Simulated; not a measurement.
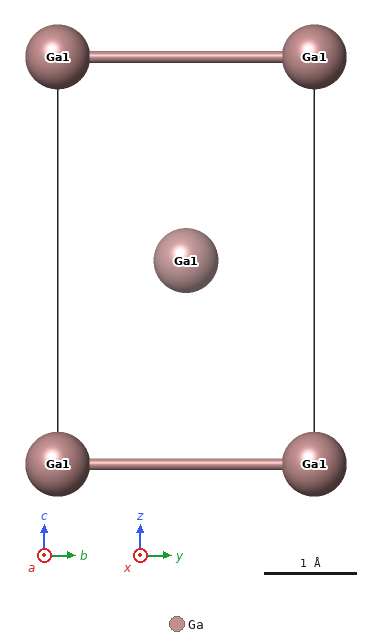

A crystal of Ga (I4/mmm): the cell is strained along y alone, with the atoms kept at their fractional coordinates. x, y and z are the Cartesian axes of the input. The picture shows the reference cell. Style: ball-and-stick. Shown: the conventional cell (2 times the calculation's cell), along the a axis. Lengths and directions refer to the drawn axes.

The calculation used an electronic-structure code, DFT PBEsol, scalar-relativistic, plane waves, PAW. (plane-wave cutoff 420 eV; k-point mesh 24 × 24 × 24; occupations gaussian; smearing width 0.15 eV; no spin polarisation). Energies (free energies at the smearing named) are counted from the cell as listed in its source, which wasn't relaxed.

```xyz
1
Lattice="-1.4040 1.4040 2.2290 1.4040 -1.4040 2.2290 1.4040 1.4040 -2.2290" Properties=species:S:1:pos:R:3 pbc="T T T"
Ga    0.0000    0.0000    0.0000
```

### What energies does the calculation give (the strain: −0.0200, −0.0150, −0.0100, −0.0050, 0.0000, 0.0050, 0.0100, 0.0150, 0.0175, 0.0200)?

```csv
strain,energy change (meV/atom)
−0.0200,2.64
−0.0150,1.63
−0.0100,0.87
−0.0050,0.35
0.0000,0.00
0.0050,−0.19
0.0100,−0.23
0.0150,−0.09
0.0175,0.05
0.0200,0.25
```

The lowest computed point lies at the strain 0.01 (−0.23 meV/atom). At the ends of the scan the energy is 2.64 meV/atom (−0.02) and 0.25 meV/atom (0.02). The curvature at zero strain, (1/V) d²E/dε², is about 59 GPa; it is C₂₂ with clamped ions. The distortion takes the space group from I4/mmm to Immm. At the strain −0.02 the cell of the drawing goes b 2.808 → 2.752 Å.

Timing: 10 of the runs behind this (PBEsol single point) took 9.1 to 32 s of wall time each (median 26 s), on one thread of Arm Neoverse V1 or Arm Neoverse V2. Launch command: `dft run input.yaml --threads 1 --pin off --max-ram 2560MiB --backend cpu --events-out ev --progress --plain --runs-dir out`. The hosts were shared with other jobs. The program was a development build.
